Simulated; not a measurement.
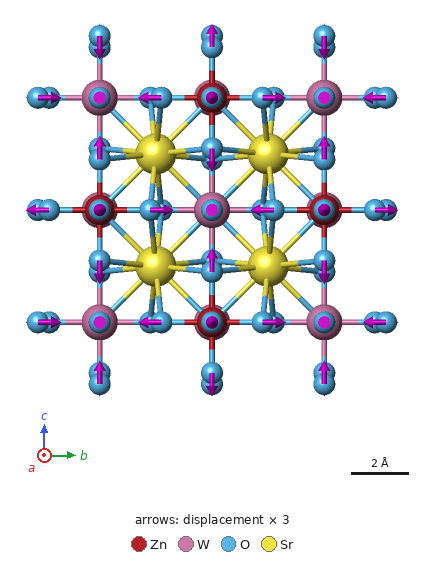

This is a relaxation of crystalline Sr₂ZnWO₆ (set up in Fm-3m). The starting structure is drawn; purple arrows show the displacements (the part carried along by the change of the cell is left out), 3 times their true length.

The picture is a ball-and-stick view of the conventional cell (4 times the calculation's cell), seen along the a axis. Lengths and directions refer to the drawn axes.

The start goes back to a measured structure.

Level of theory: DFT, PAW plane waves, PBE.

Input
```yaml
crystal:
  lattice:
    - [0.0, 3.987437, 3.987437]
    - [3.987437, 0.0, 3.987437]
    - [3.987437, 3.987437, 0.0]
  atoms:
    - { symbol: Zn, position: [0.5, 0.5, 0.5] }
    - { symbol: W, position: [0.0, 0.0, 0.0] }
    - { symbol: O, position: [0.725, 0.275, 0.275] }
    - { symbol: O, position: [0.275, 0.725, 0.275] }
    - { symbol: O, position: [0.275, 0.725, 0.725] }
    - { symbol: O, position: [0.725, 0.275, 0.725] }
    - { symbol: O, position: [0.275, 0.275, 0.725] }
    - { symbol: O, position: [0.725, 0.725, 0.275] }
    - { symbol: Sr, position: [0.25, 0.25, 0.25] }
    - { symbol: Sr, position: [0.75, 0.75, 0.75] }
  symmetry: { tolerance: 0.0003 }
kpoints:
  mp_grid: { grid: [7, 7, 7], shift: [0, 0, 0] }
magnetization:
  spin_polarized: false
scf:
  occupations: { method: fermi_dirac }
  lower_state_search: "off"
hamiltonian:
  pseudopotentials: { kind: paw }
  xc: pbe
basis:
  ecutwfc: 420
  fft_grid_basis: typed
relax:
  max_steps: 80
  cell: { p_target: 0.0 }
  f_tol: 0.03
output:
  forces: true
  stress: true
  eigenvalues: true
  bader: true
  populations: true
  elf: true
  write_potential: true
  volumetric_format: npy
  dos:
    e_range: [-12, 8]
    de: 0.05
    projected: { site_lists: { O: [O], Sr: [Sr], W: [W], Zn: [Zn] } }
checkpoint:
  read: saved_state
```

Command:
```bash
dft run input.yaml --threads 2 --pin off --max-ram 2560MiB --backend cpu --events-out ev --progress --plain --runs-dir out
```

Question: Atoms of which element are displaced furthest, and by how much?

Answer: Oxygen: up to 0.28 Å, against 0.00 Å for strontium.

Question: What did the optimiser do to the structure, and how much energy did it gain?

Answer: Over 6 accepted moves (8 points after the start) the energy falls by 7.764 eV per cell of the calculation. Largest force component: 8.8 eV/Å at the start, under 0.0001 eV/Å at the end. The pressure goes from 2.38 to 0.01 GPa. At 2 points the geometry stayed and the basis and grid were re-selected for the new cell (energy shift of 9.1 meV per cell of the calculation at most each time). The largest moves relative to the cell, 0.28 Å, are those of O3, O4, O5, O6, O7 and O8. O6 goes along +b. Sr and Zn and W stay in place. The volume changes by +1.9 %, with a = b = c 7.975 → 8.026 Å (+0.6 %). Near-neighbour distances that change, for instance: Zn1–O3 1.794 → 2.087 Å, W2–O3 2.193 → 1.926 Å, W2–Sr10 3.453 → 3.475 Å, O3–Sr10 2.827 → 2.839 Å. Among the angles between lasting bonds that change: Zn1–O8–Sr9 94.0° → 88.4°, W2–O8–Sr9 86.0° → 91.6°, Sr9–O8–Sr9 171.9° → 176.8°. The space group stays Fm-3m (No. 225).

The run behind this (10 atoms in its input) took 91 s of wall time on 2 threads of Arm Neoverse V1, with a peak memory of 0.51 GiB. The host was shared, so the time is rough. The program was a development build.
